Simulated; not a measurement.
Consider this structure.

```
Ti Si
1.0
     3.42426    0.00000    0.00000
     0.00000    8.42417    0.00000
     0.00000    0.00000    2.94574
Ti Si
2 4
Direct
  0.00000 0.00000 0.93211
  0.50000 0.50000 0.43211
  0.50000 0.17008 0.50000
  0.00000 0.32992 0.00000
  0.00000 0.67008 0.00000
  0.50000 0.82992 0.50000
```

Q: What crystal do these data define?

A: The solid is TiSi2. It belongs to space group Imm2 (No. 44) and has a body-centred orthorhombic lattice. It has 6 atoms to the cell (2 Ti, 4 Si). Each Ti has ten Si at 2.57 to 2.79 Å. Some metal-metal contacts may not be counted. The bonds build a three-dimensional framework.

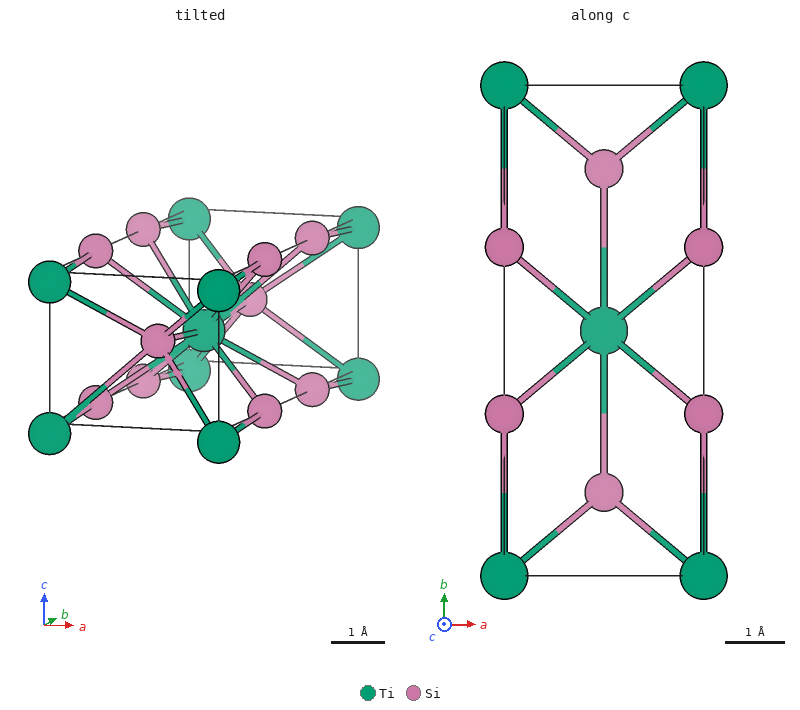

A ball-and-stick rendering, viewed slightly off an axis and along the c axis. Atoms at the boundary of the conventional unit cell (the box) are drawn once for each face, edge or corner they touch. Colours: titanium teal, silicon pink.

The starting point was a structure listed in the Materials Project. Earlier steps of the study may have refined or changed the cell and positions. It was set up as input for a calculation with the program.

The BLYP single point behind this (3 atoms in its input) lasted 0.02 s of wall time on one thread (processor not recorded). Command: `dft run input.yaml --threads 1 --pin off --max-ram 1331MiB --backend cpu --events-out ev --progress --plain --runs-dir out`. The program was a development build.
